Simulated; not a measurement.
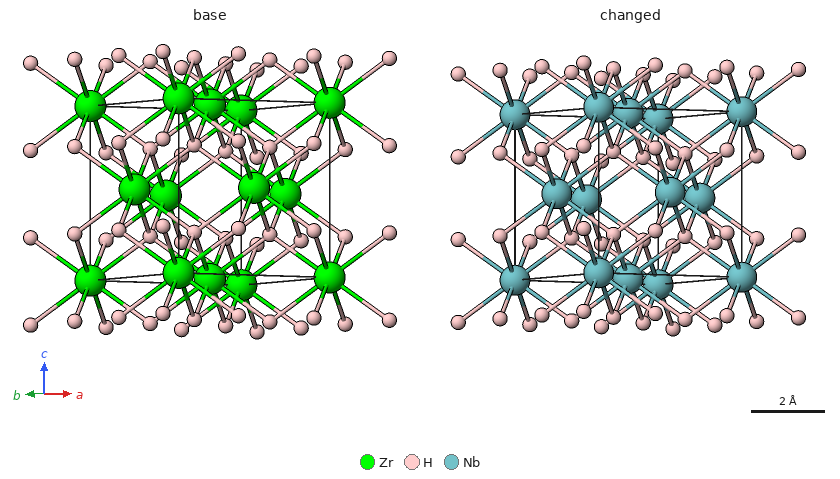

Left: a crystal of ZrH₂ (set up in Fm-3m). Right: the same structure after one change, at the same scale. Style: ball-and-stick. Shown: the conventional cell (4 times the calculation's cell), from a free direction. Lengths and directions refer to the drawn axes.

Computed with DFT PBE, scalar-relativistic, plane waves, PAW. Set-up: plane-wave cutoff 420 eV; k-point mesh 16 × 16 × 16; occupations gaussian; smearing width 0.1 eV; no spin polarisation.

Q: What was changed?

A: Every zirconium atom is replaced by niobium, which gives NbH2. Cell and atoms are relaxed again (to zero pressure within 0.1 GPa, forces under 0.01 eV/Å).

Q: What does the change do?

A: The volume per atom goes from 9.26 to 7.90 Å³. The drawn cell changes as follows: a = b = c 4.808 → 4.560 Å (−5.2 %); the volume changes by −14.7 %. The space group stays Fm-3m (No. 225).

Of two of the runs behind this (PBE cell relaxation; inputs of 3 atoms), the shorter took 11 s of wall time and the longer 18 s, on one thread (processor not recorded). The program was a development build.
